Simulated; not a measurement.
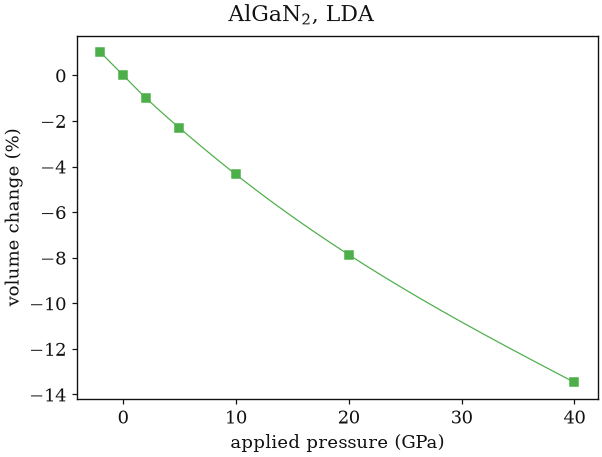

The picture above shows the volume change against applied pressure for AlGaN₂, space group P-4m2 (No. 115).

The given structure:
```cif
data_structure
_symmetry_space_group_name_H-M 'P 1'
_symmetry_Int_Tables_number 1
_cell_length_a 3.1153
_cell_length_b 3.1153
_cell_length_c 4.3843
_cell_angle_alpha 90.000
_cell_angle_beta 90.000
_cell_angle_gamma 90.000
_cell_volume 42.55
loop_
_atom_site_label
_atom_site_type_symbol
_atom_site_fract_x
_atom_site_fract_y
_atom_site_fract_z
_atom_site_occupancy
Al1 Al 0.50000 0.50000 0.50000 1
Ga1 Ga 0.00000 0.00000 0.00000 1
N1 N 0.50000 0.00000 0.74010 1
N2 N 0.00000 0.50000 0.25990 1
```

How it was computed, with an electronic-structure code: volume, enthalpy and cell of a crystal along a series of hydrostatic pressures at zero temperature, keeping its symmetry; changes are against the given cell; the k mesh follows the cell and the gap; plane waves with PAW datasets, Γ-centred k mesh. Level: LDA, no spin polarisation.

```
                        setting     value
                    wave cutoff    420 eV
                    occupations  Gaussian
        k mesh at zero pressure     8×8×6
smearing width at zero pressure   0.02 eV
```

From this curve and the settings, what does the calculation give for the band gap, change of a and change of c at the same points?

The band gap stays open and runs from 2.979 eV at applied pressure −2 GPa to 3.316 eV at 40 GPa. The change of a falls from 0.33 % at applied pressure −2 GPa to −4.53 % at 40 GPa. The change of c falls from 0.35 % at applied pressure −2 GPa to −5.06 % at 40 GPa.

| applied pressure (GPa) | band gap (eV) | change of a (%) | change of c (%) |
| --- | --- | --- | --- |
| −2 | 2.979 | 0.33 | 0.35 |
| 0 | 3.055 | 0.00 | 0.00 |
| 2 | 3.129 | −0.32 | −0.35 |
| 5 | 3.231 | −0.77 | −0.79 |
| 10 | 3.278 | −1.45 | −1.52 |
| 20 | 3.292 | −2.63 | −2.83 |
| 40 | 3.316 | −4.53 | −5.06 |

Time and hardware: 7 timed runs behind this (inputs of 4 atoms) took 6 to 30 s of wall time each (median 19 s), on one thread of Intel Xeon Platinum 8488C (Sapphire Rapids). Among them: LDA cell relaxation, 30 s. Launch command of the longest: `dft run input.yaml --threads 1 --pin off --max-ram 3072MiB --backend cpu --events-out ev --progress --plain --runs-dir out`. The hosts were shared with other jobs. The program was a development build.
